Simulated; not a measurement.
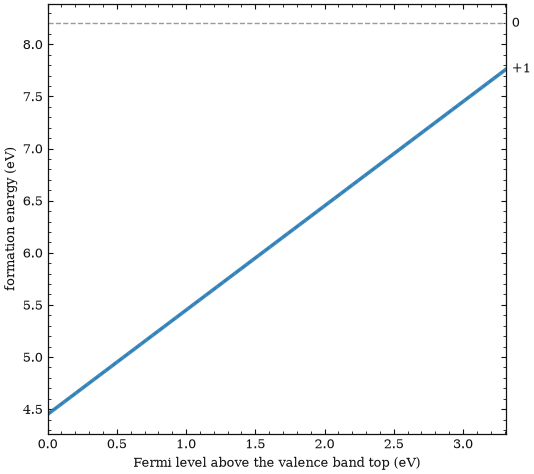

How it was computed, with an electronic-structure code: charge states of a point defect in a periodic supercell, each relaxed, energies over the elements' standard states with the Fermi level at the host's valence band top, point-charge and potential alignment terms added, no band filling term, levels over that top; plane waves with PAW datasets; energies extrapolated to zero smearing. Level: PBE, allowed.

host atoms in supercell 32; wave cutoff 420 eV; k mesh 2×2×2; occupations Gaussian; smearing width 0.01 eV; k shift (0.5, 0.5, 0.5) (mesh steps); start displacement 0.06 Å; defect kind interstitial; removed element none; added element Cu; defect place (0.25, 0.25, 0.25) (fraction of the host cell vector); host gap 3.312 eV; static dielectric xx yy zz (8.66, 8.66, 8.66).

Cell as given: a = 3.114 Å, b = 3.114 Å, c = 3.114 Å, α = 60.00°, β = 60.00°, γ = 60.00°; 2 atoms.

Figure. Formation energy of each charge state against the Fermi level for interstitial (added Cu) in AlN. The thick line follows the lowest charge state; the axis spans the host's computed gap.

Of the charges run, +1 is the lowest at every Fermi level in the gap, so no transition level between them lies inside it. Of the charges run, the lowest is +1 at the valence band top, +1 at mid-gap and +1 at the conduction band bottom, 3.31 eV higher. With the Fermi level at mid-gap the formation energy is 6.1 eV against the elements' standard states.

Limits of the calculation: charged cell in a neutralising background; coarse k mesh; fractional moment from partly filled bands; narrow smearing for a metal; potential alignment in doubt; random start near the defect, other minima possible; small supercell; starting moments lost.

Wall times: PBE single point (32 atoms), 1.1 s on 4 threads of AMD EPYC 9R45 (Zen 5); PBE relaxation (2 runs, 33 atoms), 32 to 48 s each on 4 threads of Intel Xeon 6975P-C (Granite Rapids). Launch command: `dft run input.yaml --threads 4 --pin off --max-ram 10240MiB --backend cpu --events-out ev --progress --plain --runs-dir out`. The times give a sense of scale, and aren't a controlled comparison. The machines were shared, and the program was a development build.
